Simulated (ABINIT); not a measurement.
Run report: MgBr2, geometry relaxation (part 3 of 3)

MgBr2 (3 atoms in the cell); Kohn-Sham DFT of a periodic cell, LDA, JTH PAW LDA v2.0, no spin polarisation (ABINIT 10.8.3); cutoff 517.02 eV, 8×8×5 k-mesh, fermi-dirac of 0.05 eV. The structure derives from an entry of the Crystallography Open Database.

Geometry of the input (Å; fractional positions):
```
3.8100  0.0000  0.0000
-1.9050  3.2996  0.0000
0.0000  0.0000  6.2600
Br 0.6667  0.3333  0.7500
Br 0.3333  0.6667  0.2500
Mg 0.0000  0.0000  0.0000
```

The program's output, continued:
```
 Cartesian coordinates (xcart) [bohr]
  3.55250756325245E+00  2.05104119793035E+00  8.75600539777065E+00
 -1.31469189729263E-16  4.10208239586070E+00  2.82866443090855E+00
 -1.32467188530232E-28  2.28424051714539E-28  0.00000000000000E+00
 Reduced coordinates (xred)
  6.66666666666667E-01  3.33333333333333E-01  7.55826927073410E-01
  3.33333333333333E-01  6.66666666666667E-01  2.44173072926590E-01
 -8.25474361794917E-32  3.71232672694948E-29  0.00000000000000E+00
 Cartesian forces (fcart) [Ha/bohr]; max,rms= 1.36110E-04 6.41628E-05 (free atoms)
  5.05304150230375E-29  5.83474974319593E-29  1.36109791411899E-04
 -6.31630187787968E-29 -5.10540602529644E-29 -1.36109791411899E-04
  1.26326037557594E-29 -7.29343717899491E-30 -0.00000000000000E+00
 Gradient of E wrt nuclear positions in reduced coordinates (gred)
 -3.59019363087252E-28 -1.79509681543626E-28 -1.57678699395725E-03
  4.48774203859065E-28  8.97548407718129E-29  1.57678699395725E-03
 -8.97548407718129E-29  8.97548407718129E-29 -0.00000000000000E+00
 Scale of Primitive Cell (acell) [bohr]
  7.10501512650490E+00  7.10501512647468E+00  1.15846698286792E+01
 Real space primitive translations (rprimd) [bohr]
  7.10501512650490E+00  0.00000000000000E+00  0.00000000000000E+00
 -3.55250756325245E+00  6.15312359379106E+00  0.00000000000000E+00
  0.00000000000000E+00  0.00000000000000E+00  1.15846698286792E+01
 Unitary Cell Volume (ucvol) [Bohr^3]=  5.06459015041125E+02
 Angles (23,13,12)= [degrees]
  9.00000000000000E+01  9.00000000000000E+01  1.20000000000141E+02
 Lengths [Bohr]
  7.10501512650490E+00  7.10501512647468E+00  1.15846698286792E+01
 Stress tensor in cartesian coordinates (strten) [Ha/bohr^3]
 -2.10860016217843E-06  0.00000000000000E+00  0.00000000000000E+00
  0.00000000000000E+00 -2.10860008814737E-06  0.00000000000000E+00
  0.00000000000000E+00  0.00000000000000E+00  3.32384876067671E-06
 Total energy (etotal) [Ha]= -9.10599315019549E+01

 Difference of energy with previous step (new-old):
           Absolute (Ha)=-1.88391E-06
           Relative     =-2.06886E-08

--- Iteration: ( 6/60) Internal Cycle: (1/1)
--------------------------------------------------------------------------------

---SELF-CONSISTENT-FIELD CONVERGENCE--------------------------------------------

--- !BeginCycle
iteration_state: {dtset: 1, itime: 6, icycle: 1, }
solver: {iscf: 17, nstep: 100, nline: 4, wfoptalg: 10, }
tolerances: {tolvrs: 1.00E-09, }
...

     iter   Etot(hartree)      deltaE(h)  residm     nres2
 ETOT  1  -91.059959690472    -9.106E+01 3.797E-05 6.557E-03
 ETOT  2  -91.059938955856     2.073E-05 8.344E-07 9.677E-04
 ETOT  3  -91.059934593776     4.362E-06 4.409E-07 7.996E-05
 ETOT  4  -91.059934123686     4.701E-07 4.841E-07 1.446E-05
 ETOT  5  -91.059934059563     6.412E-08 2.609E-07 9.475E-07
 ETOT  6  -91.059934057410     2.154E-09 3.220E-07 2.526E-07
 ETOT  7  -91.059934057034     3.761E-10 1.778E-07 1.263E-08
 ETOT  8  -91.059934057088    -5.444E-11 2.304E-07 1.858E-09
 ETOT  9  -91.059934057096    -7.489E-12 1.269E-07 9.677E-11

 At SCF step    9       nres2   =  9.68E-11 < tolvrs=  1.00E-09 =>converged.

 Cartesian components of stress tensor (hartree/bohr^3)
  sigma(1 1)= -4.86096175E-07  sigma(3 2)=  0.00000000E+00
  sigma(2 2)= -4.86096101E-07  sigma(3 1)=  0.00000000E+00
  sigma(3 3)=  1.67026518E-06  sigma(2 1)=  0.00000000E+00

--- !ResultsGS
iteration_state: {dtset: 1, itime: 6, icycle: 1, }
comment   : Summary of ground state results
lattice_vectors:
- [  7.1116921,   0.0000000,   0.0000000, ]
- [ -3.5558460,   6.1589060,   0.0000000, ]
- [  0.0000000,   0.0000000,  11.5750472, ]
lattice_lengths: [   7.11169,    7.11169,   11.57505, ]
lattice_angles: [ 90.000,  90.000, 120.000, ] # degrees, (23, 13, 12)
lattice_volume:   5.0698988E+02
convergence: {deltae: -7.489E-12, res2:  9.677E-11, residm:  1.269E-07, diffor: null, }
etotal    :  -9.10599341E+01
entropy   :   0.00000000E+00
fermie    :   8.08113500E-02
cartesian_stress_tensor: # hartree/bohr^3
- [ -4.86096175E-07,   0.00000000E+00,   0.00000000E+00, ]
- [  0.00000000E+00,  -4.86096101E-07,   0.00000000E+00, ]
- [  0.00000000E+00,   0.00000000E+00,   1.67026518E-06, ]
pressure_GPa:  -6.8460E-03
xred      :
- [  6.6667E-01,   3.3333E-01,   7.5607E-01, Br]
- [  3.3333E-01,   6.6667E-01,   2.4393E-01, Br]
- [  1.5312E-28,  -9.3786E-29,   0.0000E+00, Mg]
cartesian_forces: # hartree/bohr
- [ -0.00000000E+00,   2.18597688E-29,  -3.68905702E-05, ]
- [ -0.00000000E+00,  -2.18597688E-29,   3.68905702E-05, ]
- [ -0.00000000E+00,  -0.00000000E+00,  -0.00000000E+00, ]
force_length_stats: {min:   0.00000000E+00, max:   3.68905702E-05, mean:   2.45937135E-05, }
...

 Integrated electronic density in atomic spheres:
 ------------------------------------------------
 Atom  Sphere_radius  Integrated_density
    1        2.20919          4.98466579
    2        2.20919          4.98466579
    3        1.90158          8.19909959

---OUTPUT-----------------------------------------------------------------------

 Cartesian coordinates (xcart) [bohr]
  3.55584604203070E+00  2.05296866955165E+00  8.75151918302188E+00
 -1.31592738262824E-16  4.10593733910330E+00  2.82352801435682E+00
  1.42240965693143E-27 -5.77619385171654E-28  0.00000000000000E+00
 Reduced coordinates (xred)
  6.66666666666667E-01  3.33333333333333E-01  7.56067688864695E-01
  3.33333333333333E-01  6.66666666666667E-01  2.43932311135305E-01
  1.53116998956129E-28 -9.37860367344364E-29  0.00000000000000E+00
 Cartesian forces (fcart) [Ha/bohr]; max,rms= 3.68906E-05 1.73904E-05 (free atoms)
 -0.00000000000000E+00  2.18597687590173E-29 -3.68905702288136E-05
 -0.00000000000000E+00 -2.18597687590173E-29  3.68905702288136E-05
 -0.00000000000000E+00 -0.00000000000000E+00 -0.00000000000000E+00
 Gradient of E wrt nuclear positions in reduced coordinates (gred)
  0.00000000000000E+00 -1.34632261157719E-28  4.27010091536731E-04
  0.00000000000000E+00  1.34632261157719E-28 -4.27010091536731E-04
  0.00000000000000E+00  0.00000000000000E+00  0.00000000000000E+00
 Scale of Primitive Cell (acell) [bohr]
  7.11169208406141E+00  7.11169208403116E+00  1.15750471973787E+01
 Real space primitive translations (rprimd) [bohr]
  7.11169208406141E+00  0.00000000000000E+00  0.00000000000000E+00
 -3.55584604203070E+00  6.15890600865495E+00  0.00000000000000E+00
  0.00000000000000E+00  0.00000000000000E+00  1.15750471973787E+01
 Unitary Cell Volume (ucvol) [Bohr^3]=  5.06989881234419E+02
 Angles (23,13,12)= [degrees]
  9.00000000000000E+01  9.00000000000000E+01  1.20000000000141E+02
 Lengths [Bohr]
  7.11169208406141E+00  7.11169208403116E+00  1.15750471973787E+01
 Stress tensor in cartesian coordinates (strten) [Ha/bohr^3]
 -4.86096174596128E-07  0.00000000000000E+00  0.00000000000000E+00
  0.00000000000000E+00 -4.86096100697775E-07  0.00000000000000E+00
  0.00000000000000E+00  0.00000000000000E+00  1.67026518284232E-06
 Total energy (etotal) [Ha]= -9.10599340570955E+01

 Difference of energy with previous step (new-old):
           Absolute (Ha)=-2.55514E-06
           Relative     =-2.80600E-08

 At Broyd/MD step   6, gradients are converged :
  max grad (force/stress) = 1.6703E-04 < tolmxf= 2.0000E-04 ha/bohr (free atoms)

================================================================================

 ----iterations are completed or convergence reached----

 Mean square residual over all n,k,spin=   20.362E-11; max=  12.695E-08
 reduced coordinates (array xred) for    3 atoms
       0.666666666667      0.333333333333      0.756067688865
       0.333333333333      0.666666666667      0.243932311135
       0.000000000000     -0.000000000000      0.000000000000
 rms dE/dt=  2.0129E-04; max dE/dt=  4.2701E-04; dE/dt below (all hartree)
    1       0.000000000000     -0.000000000000      0.000427010092
    2       0.000000000000      0.000000000000     -0.000427010092
    3       0.000000000000      0.000000000000      0.000000000000

 cartesian coordinates (angstrom) at end:
    1      1.88167268964573     1.08638423388757     4.63110450929382
    2     -0.00000000000000     2.17276846777514     1.49414667853018
    3      0.00000000000000    -0.00000000000000     0.00000000000000

 cartesian forces (hartree/bohr) at end:
    1     -0.00000000000000     0.00000000000000    -0.00003689057023
    2     -0.00000000000000    -0.00000000000000     0.00003689057023
    3     -0.00000000000000    -0.00000000000000    -0.00000000000000
 frms,max,avg= 1.7390382E-05 3.6890570E-05   0.000E+00  0.000E+00  0.000E+00 h/b

 cartesian forces (eV/Angstrom) at end:
    1     -0.00000000000000     0.00000000000000    -0.00189698939283
    2     -0.00000000000000    -0.00000000000000     0.00189698939283
    3     -0.00000000000000    -0.00000000000000    -0.00000000000000
 frms,max,avg= 8.9424938E-04 1.8969894E-03   0.000E+00  0.000E+00  0.000E+00 e/A
 length scales=  7.111692084061  7.111692084031 11.575047197379 bohr
              =  3.763345379291  3.763345379275  6.125251187824 angstroms
 Fermi (or HOMO) energy (hartree) =   0.08081   Average Vxc (hartree)=  -0.33875
 Eigenvalues (hartree) for nkpt=  40  k points:
 kpt#   1, nband= 16, wtk=  0.00313, kpt=  0.0000  0.0000  0.0000 (reduced coord)
  -2.71746   -1.51998   -1.51998   -1.51998   -0.53640   -0.50806   -0.15554   -0.03827
  -0.03827   -0.02141   -0.02141   -0.01496    0.13801    0.19400    0.30934    0.30934
      occupation numbers for kpt#   1
   2.00000    2.00000    2.00000    2.00000    2.00000    2.00000    2.00000    2.00000
   2.00000    2.00000    2.00000    2.00000    0.00000    0.00000    0.00000    0.00000
 prteigrs : prtvol=0 or 1, do not print more k-points.

 Fermi (or HOMO) energy (eV) =   2.19899   Average Vxc (eV)=  -9.21781
 Eigenvalues (   eV  ) for nkpt=  40  k points:
 kpt#   1, nband= 16, wtk=  0.00313, kpt=  0.0000  0.0000  0.0000 (reduced coord)
 -73.94593  -41.36079  -41.36079  -41.36075  -14.59613  -13.82500   -4.23254   -1.04137
  -1.04137   -0.58257   -0.58257   -0.40715    3.75550    5.27903    8.41747    8.41747
 prteigrs : prtvol=0 or 1, do not print more k-points.

--- !EnergyTerms
iteration_state     : {dtset: 1, itime: 6, icycle: 1, }
comment             : Components of total free energy in Hartree
kinetic             :  1.31871999640422E+01
hartree             :  2.43174069148210E+01
xc                  : -1.35392169390266E+01
Ewald energy        : -4.52292673223541E+01
psp_core            :  3.30346912863538E+00
local_psp           : -6.97573463313271E+01
PAW spherical_terms : -3.34218019795435E+00
internal            : -9.10599347831636E+01
'-kT*entropy'       :  1.87941908212344E-15
total_energy        : -9.10599347831636E+01
total_energy_eV     : -2.47786705691850E+03
...

--- !EnergyTermsDC
iteration_state     : {dtset: 1, itime: 6, icycle: 1, }
comment             : '"Double-counting" decomposition of free energy'
band_energy         : -1.75629453616026E+01
Ewald energy        : -4.52292673223541E+01
psp_core            :  3.30346912863538E+00
xc_dc               : -2.72665243045889E+01
PAW spherical_terms : -4.30466619718526E+00
internal            : -9.10599340570955E+01
'-kT*entropy'       :  1.87941908212344E-15
total_energy_dc     : -9.10599340570955E+01
total_energy_dc_eV  : -2.47786703716119E+03
...

--- !EnergyTermsWithPAWCore
iteration_state     : {dtset: 1, itime: 6, icycle: 1, }
comment             : 'Components of total free energy, including PAW core contributions'
Total energy        : -5.40607610921107E+03
Total energy DC     : -5.40607610848500E+03
Total energy (eV)   : -1.47106825082913E+05
Total energy DC (eV): -1.47106825063155E+05
...

 rms coord change=  2.8603E-03   atom, delta coord (reduced):
     1        0.000000000000      0.000000000000      0.006067688865
     2        0.000000000000      0.000000000000     -0.006067688865
     3        0.000000000000     -0.000000000000      0.000000000000

 Cartesian components of stress tensor (hartree/bohr^3)
  sigma(1 1)= -4.86096175E-07  sigma(3 2)=  0.00000000E+00
  sigma(2 2)= -4.86096101E-07  sigma(3 1)=  0.00000000E+00
  sigma(3 3)=  1.67026518E-06  sigma(2 1)=  0.00000000E+00

-Cartesian components of stress tensor (GPa)         [Pressure= -6.8460E-03 GPa]
- sigma(1 1)= -1.43014432E-02  sigma(3 2)=  0.00000000E+00
- sigma(2 2)= -1.43014410E-02  sigma(3 1)=  0.00000000E+00
- sigma(3 3)=  4.91408983E-02  sigma(2 1)=  0.00000000E+00

== END DATASET(S) ==============================================================
================================================================================

 -outvars: echo values of variables after computation  --------
            acell      7.1116920841E+00  7.1116920840E+00  1.1575047197E+01 Bohr
           etotal     -9.1059934057E+01
            fcart     -0.0000000000E+00  2.1859768759E-29 -3.6890570229E-05
                      -0.0000000000E+00 -2.1859768759E-29  3.6890570229E-05
                      -0.0000000000E+00 -0.0000000000E+00 -0.0000000000E+00
            rprim      1.0000000000E+00  0.0000000000E+00  0.0000000000E+00
                      -5.0000000000E-01  8.6602540378E-01  0.0000000000E+00
                       0.0000000000E+00  0.0000000000E+00  1.0000000000E+00
           strten     -4.8609617460E-07 -4.8609610070E-07  1.6702651828E-06
                       0.0000000000E+00  0.0000000000E+00  0.0000000000E+00
           xangst      1.8816726896E+00  1.0863842339E+00  4.6311045093E+00
                      -6.9635878162E-17  2.1727684678E+00  1.4941466785E+00
                       7.5270677451E-28 -3.0566301500E-28  0.0000000000E+00
             xred      6.6666666667E-01  3.3333333333E-01  7.5606768886E-01
                       3.3333333333E-01  6.6666666667E-01  2.4393231114E-01
                       1.5311699896E-28 -9.3786036734E-29  0.0000000000E+00
 Calculation completed.
```

Trajectory as extended XYZ (Å, eV, eV/Å), 6 frames, from step=0 to step=5:
```
3
Lattice="3.8100 0.0000 0.0000 -1.9050 3.2996 0.0000 0.0000 0.0000 6.2600" Properties=species:S:1:pos:R:3:forces:R:3 step=0 energy=-2477.81621
Br    1.9050    1.0999    4.6950    0.0000   0.0000   0.4866
Br    0.0000    2.1997    1.5650    0.0000   0.0000  -0.4866
Mg    0.0000    0.0000    0.0000    0.0000   0.0000   0.0000
3
Lattice="3.8013 0.0000 0.0000 -1.9006 3.2920 0.0000 0.0000 0.0000 6.2391" Properties=species:S:1:pos:R:3:forces:R:3 step=1 energy=-2477.83040
Br    1.9006    1.0973    4.6843    0.0000   0.0000   0.4195
Br    0.0000    2.1947    1.5548    0.0000   0.0000  -0.4195
Mg    0.0000    0.0000    0.0000    0.0000   0.0000   0.0000
3
Lattice="3.7519 0.0000 0.0000 -1.8759 3.2492 0.0000 0.0000 0.0000 6.1189" Properties=species:S:1:pos:R:3:forces:R:3 step=2 energy=-2477.86655
Br    1.8759    1.0831    4.6248    0.0000   0.0000  -0.0266
Br    0.0000    2.1661    1.4941    0.0000   0.0000   0.0266
Mg    0.0000    0.0000    0.0000    0.0000   0.0000   0.0000
3
Lattice="3.7580 0.0000 0.0000 -1.8790 3.2545 0.0000 0.0000 0.0000 6.1298" Properties=species:S:1:pos:R:3:forces:R:3 step=3 energy=-2477.86692
Br    1.8790    1.0848    4.6319    0.0000   0.0000   0.0101
Br    0.0000    2.1697    1.4979    0.0000   0.0000  -0.0101
Mg    0.0000    0.0000    0.0000    0.0000   0.0000   0.0000
3
Lattice="3.7598 0.0000 0.0000 -1.8799 3.2561 0.0000 0.0000 0.0000 6.1303" Properties=species:S:1:pos:R:3:forces:R:3 step=4 energy=-2477.86697
Br    1.8799    1.0854    4.6335    0.0000   0.0000   0.0070
Br    0.0000    2.1707    1.4969    0.0000   0.0000  -0.0070
Mg    0.0000    0.0000    0.0000    0.0000   0.0000   0.0000
3
Lattice="3.7633 0.0000 0.0000 -1.8817 3.2592 0.0000 0.0000 0.0000 6.1253" Properties=species:S:1:pos:R:3:forces:R:3 step=5 energy=-2477.86704
Br    1.8817    1.0864    4.6311    0.0000   0.0000  -0.0019
Br    0.0000    2.1728    1.4941    0.0000   0.0000   0.0019
Mg    0.0000    0.0000    0.0000    0.0000   0.0000   0.0000
```

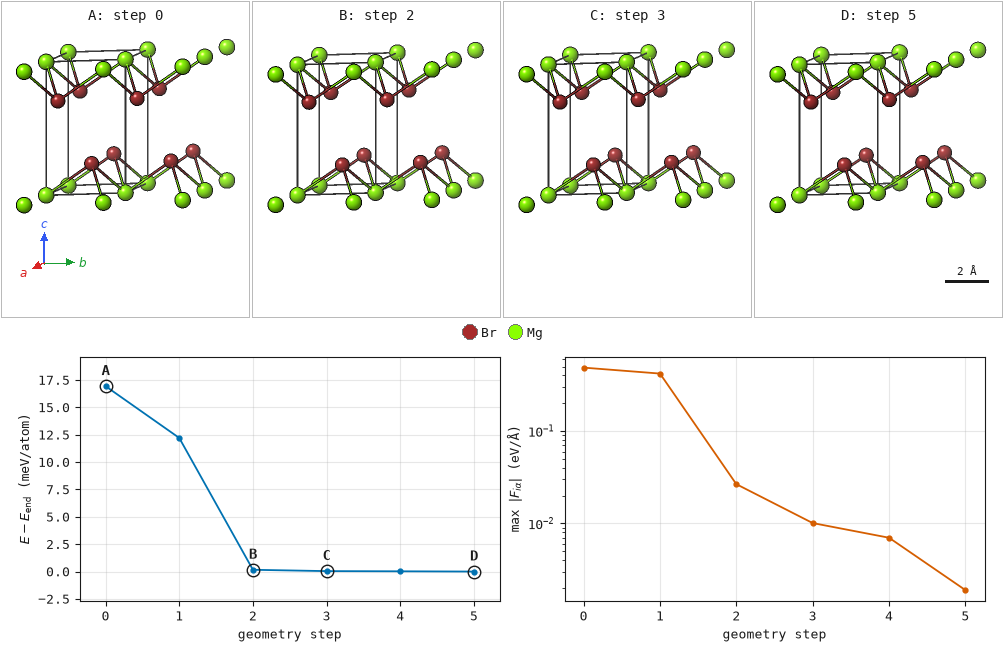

*Frames of the relaxation (ball-and-stick view of the cell of the calculation, repeated 2 × 2 × 1, seen slightly off an axis) above the curves, on which the letters mark them (steps are counted from 0).*

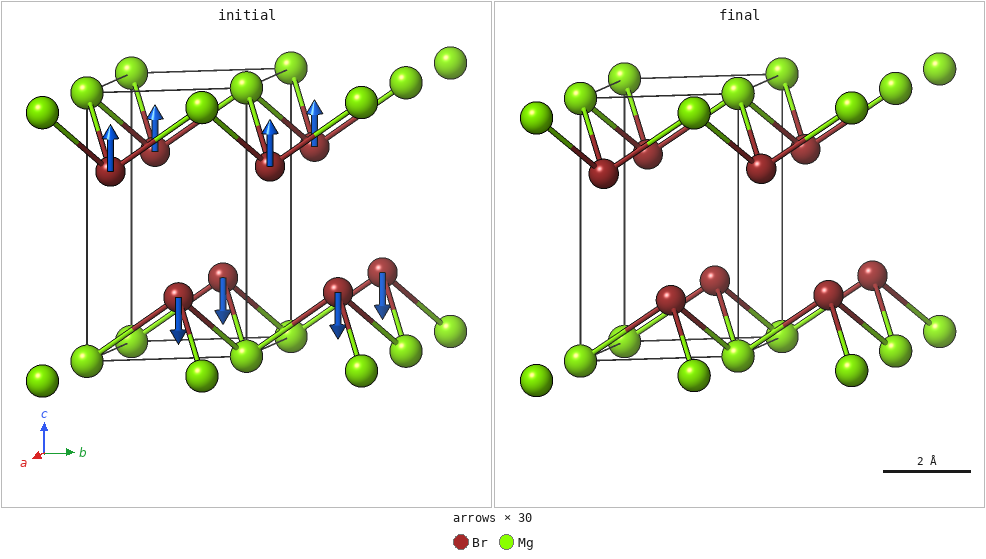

*Before (left) and after (right) the relaxation, at one scale (ball-and-stick view of the cell of the calculation, repeated 2 × 2 × 1, seen slightly off an axis). The blue arrows give the displacements (without the part carried along by the change of the cell), magnified 30 times.*

The largest moves relative to the cell, 0.037 Å, are those of Br1 and Br2. Mg stays in place. Cell: a = b 3.810 → 3.763 Å (−1.2 %), c 6.260 → 6.125 Å (−2.2 %). Volume −4.5 %. Among the contacts that change: Br1–Mg3 2.700 → 2.637 Å. The space group stays P-3m1 (No. 164). After 5 geometry steps the energy has fallen by 16.9 meV per atom. Largest force component: 0.49 eV/Å at the start, 0.0019 eV/Å at the end. (Atoms are counted from 1 in the order of the input.)

Results in brief:

```json
{"quantity": "outcome", "value": "converged"}
{"quantity": "space group (tolerance 0.01 Å)", "value": "P-3m1 (164)"}
{"quantity": "electrons treated", "value": "24"}
{"quantity": "free energy", "value": "−2477.8670 eV"}
{"quantity": "Fermi energy", "value": "2.199 eV"}
{"quantity": "gap on the k-point mesh", "value": "4.16 eV"}
{"quantity": "pressure", "value": "−0.01 GPa"}
{"quantity": "final volume", "value": "75.13 Å³"}
{"quantity": "largest force (length of the vector) at the end", "value": "0.002 eV/Å"}
{"quantity": "final cell", "value": "a = 3.763 Å, b = 3.763 Å, c = 6.125 Å, α = 90.00°, β = 90.00°, γ = 120.00°"}
{"quantity": "wall time", "value": "42 s (CPU time 2.8 min)"}
{"quantity": "peak memory", "value": "0.4 GiB"}
```

Hardware: 4 MPI ranks of Intel Xeon 6975P-C (Granite Rapids). The host was shared with other jobs.
